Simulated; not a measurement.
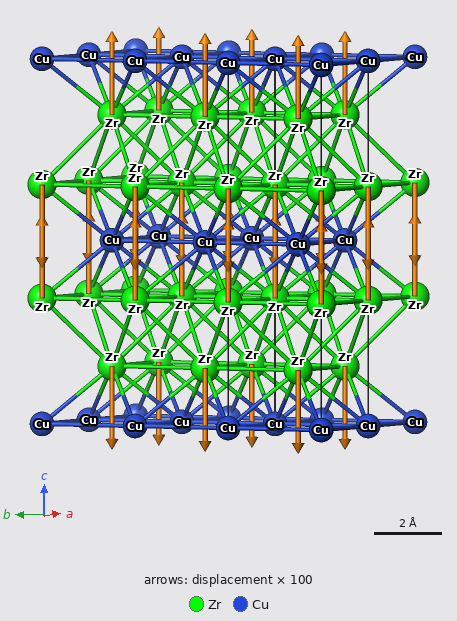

A relaxation of a crystal of Zr2Cu (a generated structure, set up in I4/mmm). The starting structure is drawn; orange arrows show the displacements (the part carried along by the change of the cell is left out), 100 times their true length.

A ball-and-stick model of the conventional cell (2 times the calculation's cell), repeated 2 × 3 × 1 with one cell outlined, seen from a free direction. Lengths and directions refer to the drawn axes.

Case: Hf → Zr on all its sites, cell and atoms relaxed.

Theory: DFT PBEsol, scalar-relativistic, plane waves, PAW. Set-up: plane-wave cutoff 420 eV; k-point mesh 18 × 18 × 18; occupations gaussian; smearing width 0.1 eV; no spin polarisation; cell and atoms relaxed; force threshold 0.01 eV/Å; at most 60 steps.

Q: What did the optimiser do to the structure, and how much energy did it gain?

A: After 3 accepted moves (5 points after the start) the energy has fallen by 12.6 meV per atom. The largest force component goes from 0.46 to 0.0037 eV/Å. The pressure goes from 4.54 to 0.03 GPa. The line search rejected the trial step at point 1 of the run. The SCF was repeated once at an unchanged geometry on a basis and grid sized afresh for the cell, which shifted the energy by 0.1 meV per atom at most. The largest moves relative to the cell, 0.025 Å, are those of Zr atoms. Cu stays in place. The volume changes by +3.4 %, with a = b 3.139 → 3.187 Å (+1.5 %), c 11.007 → 11.044 Å (+0.3 %). Near-neighbour distances that change, for instance: Zr–Zr 3.038 → 3.102 Å, Zr–Zr 3.139 → 3.187 Å, Cu–Cu 3.139 → 3.187 Å, Zr–Zr 3.429 → 3.390 Å. The space group stays I4/mmm (No. 139).

The PBEsol cell relaxation behind this (3 atoms in its input) needed 2.4 min of wall time on one thread of Intel Xeon 6975P-C (Granite Rapids), with a peak memory of 0.83 GiB. Launch command: `dft run input.yaml --threads 1 --pin off --max-ram 2560MiB --backend cpu --events-out ev --progress --plain --runs-dir out`. The host was shared, so the time is rough. The program was a development build.
